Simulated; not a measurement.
Take the following structure.

```cif
data_structure
_symmetry_space_group_name_H-M 'P 1'
_symmetry_Int_Tables_number 1
_cell_length_a 5.1036
_cell_length_b 3.5972
_cell_length_c 8.9846
_cell_angle_alpha 90.000
_cell_angle_beta 97.435
_cell_angle_gamma 90.000
_cell_volume 163.56
loop_
_atom_site_label
_atom_site_type_symbol
_atom_site_fract_x
_atom_site_fract_y
_atom_site_fract_z
_atom_site_occupancy
Hf1 Hf 0.28505 0.75000 0.65473 1
Hf2 Hf 0.71495 0.25000 0.34527 1
S1 S 0.87675 0.75000 0.16991 1
S2 S 0.12325 0.25000 0.83009 1
S3 S 0.23768 0.25000 0.44668 1
S4 S 0.76232 0.75000 0.55332 1
S5 S 0.53020 0.25000 0.82764 1
S6 S 0.46980 0.75000 0.17236 1
```

Characterise the structure given above.

Its composition is HfS₃. It is primitive monoclinic, space group P2_1/m (No. 11). In the cell are 2 Hf, 6 S, which makes 2 formula units. Hf is surrounded by eight S at 2.58 to 2.71 Å. S takes three kinds of site: 2e with two Hf and one S in a trigonal pyramidal arrangement (2.60 Å to Hf, 2.08 Å to S); 2e with four Hf at 2.58 to 2.71 Å; 2e with two Hf and one S in a trigonal pyramidal arrangement (2.59 Å to Hf, 2.08 Å to S). Some metal-metal contacts may not be counted. The contacts within bonding distance build HfS3 layers parallel to (001).

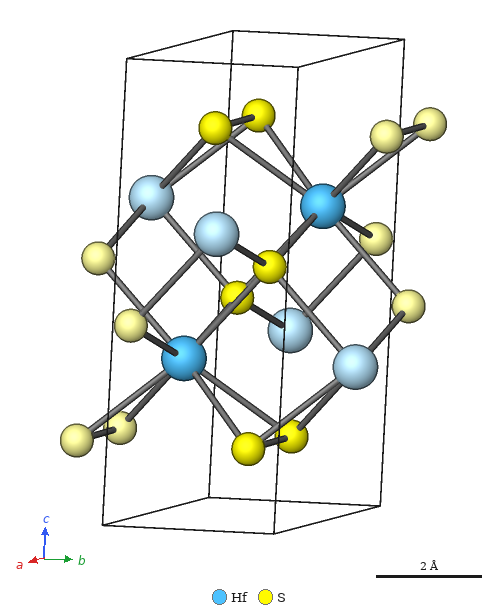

This ball-and-stick model is shown slightly off an axis. One conventional unit cell is outlined, and atoms on its boundary appear in each equivalent place. The first bonded neighbours in the surrounding cells are also shown, in fainter colours. Colours: hafnium blue, sulfur yellow.

The initial geometry was a structure listed in the Materials Project. Relaxation method: DFT, r2SCAN+rVV10, plane waves, PAW.

The r2SCAN+rVV10 relaxation behind this (8 atoms in its input) needed 4.9 min (wall time) on 4 threads of AMD EPYC (Zen 3), with a peak memory of 1.3 GiB. Command: `dft run input.yaml --threads 4 --pin off --max-ram 7372MiB --backend cpu --events-out ev --progress --plain --runs-dir out`. The host was shared, and the program was a development build.
